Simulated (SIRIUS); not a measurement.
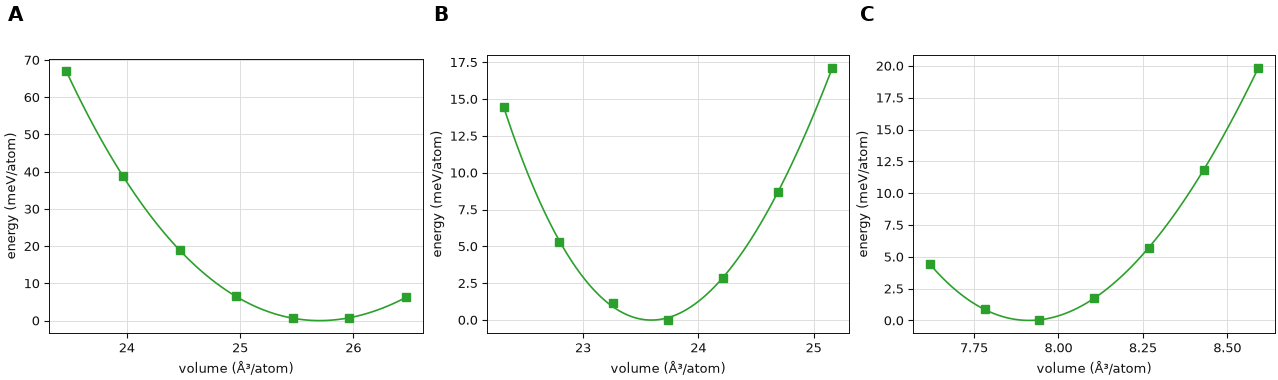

Each panel shows the energy against volume for one of these solids: Be, P6_3/mmc (No. 194); CdSe, Fm-3m (No. 225); Te₂Mo, P6_3/mmc (No. 194).

Computed with SIRIUS 7.12.0: all-electron LAPW DFT, no spin polarisation; energies at scaled volumes of the given cell, shape and fractions fixed, counted from the fit's minimum, third-order Birch-Murnaghan fit. Level: PBE.

Match the panels to the solids.

A is Te₂Mo (energy from 0.64 meV/atom to 66.95 meV/atom, V0 25.7 Å³/atom, B0 93.1 GPa); B is CdSe (energy from −0.03 meV/atom to 17.08 meV/atom, V0 23.59 Å³/atom, B0 59.7 GPa); C is Be (energy from 0.04 meV/atom to 19.84 meV/atom, V0 7.913 Å³/atom, B0 123 GPa).

For Be, limits of the calculation: the atomic fractions, and in a volume scan the shape, are frozen while scaling, which makes layered, chain and framework solids too stiff.

For Te₂Mo, limits of the calculation: the atomic fractions, and in a volume scan the shape, are frozen while scaling, which makes layered, chain and framework solids too stiff.

Cost: 3 timed runs behind this (PBE equation of state; inputs of 2 to 6 atoms) took 2.2 to 44 min of wall time each, on 1 to 2 threads of Arm Neoverse V1 or Arm Neoverse V2. The hosts were shared with other jobs, which can slow a run.
